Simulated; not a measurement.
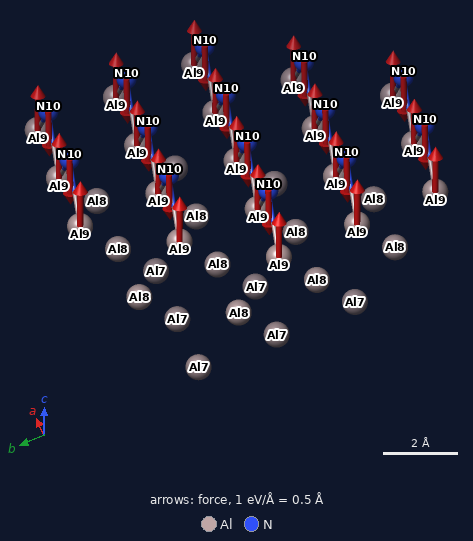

Starting geometry of a slab of composition Al9N (cut from the P6_3/mmc phase) with the computed forces as red arrows. Style: ball-and-stick. Shown: the atoms within 5.8 Å of the atom that moves most (axes of the 3 × 2 repeat of the cell, outlined in the plane, without the vacuum), from a free direction.

Case: N put at a bridge Al-Al site. The slab is the (0 0 1) face of Al with N on it. 4 atoms are held fixed.

Computed with DFT PBEsol, scalar-relativistic, plane waves, PAW. Settings: plane-wave cutoff 420 eV; k-point mesh 12 × 12 × 1; occupations gaussian; smearing width 0.1 eV; no spin polarisation; dipole correction; atoms relaxed in a fixed cell; force threshold 0.03 eV/Å; at most 70 steps.

**What follows when this structure is relaxed?**

It isn't relaxed: the largest force vector, on N atoms, is 2.77 eV/Å. The final displacements follow the starting forces only in part (cosine between the two patterns 0.34). The energy falls by 2.537 eV per cell of the calculation in 17 accepted moves (19 points after the start). Largest force component left free by the constraints: 2.8 eV/Å at the start, 0.011 eV/Å at the end. The line search rejected the trial step at point 5 of the run, counted from 0. 1 step only repeated the SCF at the same geometry. The largest move is that of Al9, 1.65 Å at 78° to the normal (+c side). Largest moves by element: Al 1.65 Å, N 1.01 Å. The cell doesn't change. Among the contacts that change: Al9–N10 2.779 → 1.672 Å, Al9–N10 (another image) 1.924 → 1.672 Å. New near contacts form: Al9–N10 (2.78 → 1.67 Å). Bond angles that change, for instance: Al9–N10–Al9 95.0° → 116.1°, N10–Al9–N10 95.0° → 116.1°.

Limits of the set-up: the periodic images lie only 2.8 Å apart, so the values are limited by the cell's size.

Run time: the PBEsol relaxation behind this (10 atoms in its input) needed 5.6 min of wall time on one thread of Intel Xeon 6975P-C (Granite Rapids), with a peak memory of 0.61 GiB. Command: `dft run input.yaml --threads 1 --pin off --max-ram 2560MiB --backend cpu --events-out ev --progress --plain --runs-dir out`. The host was shared with other jobs. The program was a development build.
